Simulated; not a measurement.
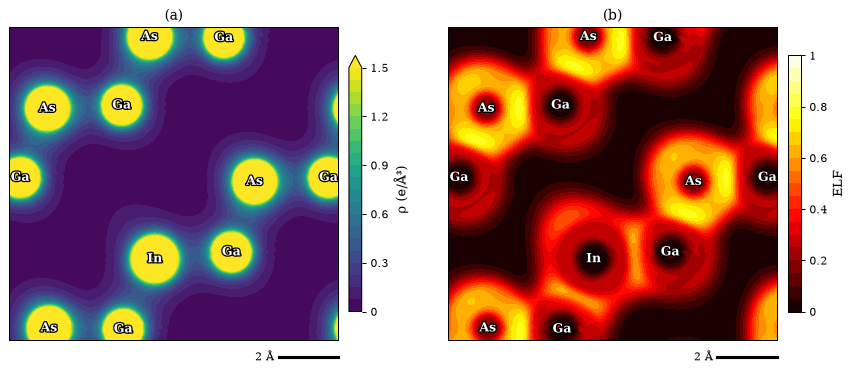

In₉Ga₈As₁₅ (cell with a defect). (a) valence electron density; (b) ELF on the (011̄) plane of the calculation cell.

Computed with an electronic-structure code, DFT PBE, scalar-relativistic, plane waves, PAW.

```yaml
crystal:
  lattice:
    - [0.00000, -8.41816, 5.99974]
    - [-8.41816, 0.00000, -5.99974]
    - [8.41816, 0.00000, -5.99974]
  atoms:
    - { symbol: In, position: [0.50000, 0.01917, 0.01227] }
    - { symbol: In, position: [0.99589, 0.24390, 0.24567] }
    - { symbol: In, position: [0.50000, 0.26227, 0.76917] }
    - { symbol: In, position: [0.50000, 0.75244, 0.24652] }
    - { symbol: In, position: [0.00411, 0.99978, 0.49801] }
    - { symbol: In, position: [0.99589, 0.49567, 0.99390] }
    - { symbol: In, position: [0.50000, 0.49652, 0.50244] }
    - { symbol: In, position: [0.00411, 0.74801, 0.74978] }
    - { symbol: Ga, position: [0.23552, 0.73503, 0.48503] }
    - { symbol: Ga, position: [0.76448, 0.99951, 0.74951] }
    - { symbol: Ga, position: [0.24969, 0.99771, 0.25254] }
    - { symbol: Ga, position: [0.24969, 0.50254, 0.74771] }
    - { symbol: Ga, position: [0.75031, 0.75284, 0.99802] }
    - { symbol: Ga, position: [0.75031, 0.24802, 0.50284] }
    - { symbol: Ga, position: [0.25185, 0.25517, 0.00517] }
    - { symbol: Ga, position: [0.74815, 0.50332, 0.25332] }
    - { symbol: In, position: [0.50000, 0.97598, 0.72598] }
    - { symbol: As, position: [0.00298, 0.24157, 0.99157] }
    - { symbol: As, position: [0.50000, 0.23455, 0.49869] }
    - { symbol: As, position: [0.50000, 0.74869, 0.98455] }
    - { symbol: As, position: [0.00000, 0.98837, 0.23837] }
    - { symbol: As, position: [0.00000, 0.48837, 0.73837] }
    - { symbol: As, position: [0.50000, 0.49268, 0.24268] }
    - { symbol: As, position: [0.99702, 0.73860, 0.48860] }
    - { symbol: As, position: [0.24502, 0.26305, 0.76238] }
    - { symbol: As, position: [0.75498, 0.51803, 0.01736] }
    - { symbol: As, position: [0.24502, 0.50095, 0.50331] }
    - { symbol: As, position: [0.24502, 0.01238, 0.01305] }
    - { symbol: As, position: [0.75498, 0.26736, 0.26803] }
    - { symbol: As, position: [0.75498, 0.75593, 0.75829] }
    - { symbol: As, position: [0.24502, 0.75331, 0.25095] }
    - { symbol: As, position: [0.75498, 0.00829, 0.50593] }
```

> What does the map show?

- Atoms in the plane: Ga, In and As.
- Ga–As (2.48 Å): ρ is about 0.45 e/Å³ halfway; the ELF peaks at about 0.75 between the atoms.
- In–Ga (2.58 Å): ρ at the midpoint is about 0.4 e/Å³; the ELF reaches about 0.60 near the midpoint.
- The density dies away to nearly zero in the voids.
- The features right at Ga lie inside the PAW spheres, where the map follows smoothed inner orbitals and isn't to be read closely.

> Does the calculation make it a metal, or give it a gap?

It has no gap at the Fermi level at this level of theory.

Timing: the PBE relaxation behind this (32 atoms in its input) took 12 min of wall time on 4 threads of Arm Neoverse V2, with a peak memory of 4.7 GiB. Command: `dft run input.yaml --threads 4 --pin off --max-ram 10240MiB --backend cpu --events-out ev --progress --plain --runs-dir out`. The host was shared, so the time is rough. The program was a development build.
